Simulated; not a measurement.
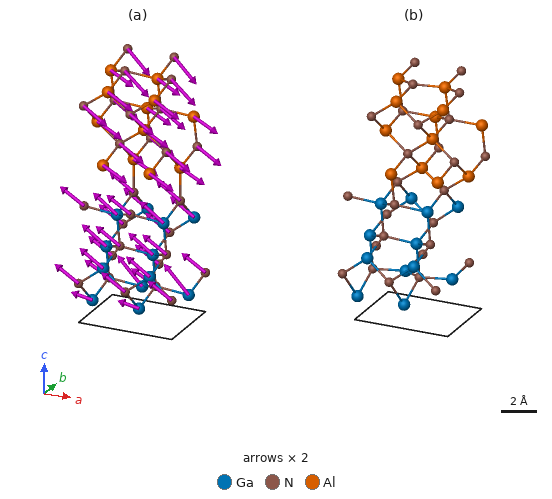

The structure of an interface cell of composition AlGaN2 before (left) and after (right) a relaxation, at one scale. The purple arrows give the displacements, magnified 2 times.

The picture is a ball-and-stick view of the 2 × 1 repeat of the cell, outlined in the plane, without the vacuum, seen slightly off an axis.

Case: film shifted by (0, 0) in the plane.

Method: DFT PBE, scalar-relativistic, plane waves, PAW. (plane-wave cutoff 420 eV; k-point mesh 9 × 5 × 1; occupations gaussian; smearing width 0.05 eV; no spin polarisation; dipole correction; atoms relaxed in a fixed cell; force threshold 0.03 eV/Å; at most 70 steps)

Question: Describe what moved and what it gained.

Answer: The run was cut off at its time limit before the relaxation converged, so the last structure is only a point on the way. The atom that moves furthest relative to the layer's centre is a Ga atom (1.16 Å at 43° to the normal (+c side)). By element the largest moves are Ga 1.16 Å, N 1.05 Å, Al 0.93 Å. The lattice vectors keep their values. Some distances before and after: Al–N 3.779 → 1.930 Å, Al–N 3.248 → 1.924 Å, Ga–N 1.975 → 2.161 Å, Al–N 1.907 → 2.064 Å. New near contacts form: Al–N (3.25 → 1.92 Å), Al–N (3.78 → 1.93 Å). Among the angles between lasting bonds that change: Ga–N–Al 132.8° → 108.6°, N–Al–N 131.2° → 107.1°, Al–N–Al 111.9° → 128.5°. Over 13 geometry steps the energy falls by 5.924 eV per cell of the calculation. Largest force component: 3 eV/Å at the start, 0.28 eV/Å at the end.

Cost: the PBE relaxation behind this (24 atoms in its input) was stopped at its time limit after 44 min of wall time on 4 threads of Intel Xeon at 2.5 GHz (Skylake/Cascade Lake), with a peak memory of 3.6 GiB. The command was `dft run input.yaml --threads 4 --pin off --max-ram 10240MiB --backend cpu --events-out ev --progress --plain --runs-dir out`. The host was shared, and the program was a development build.
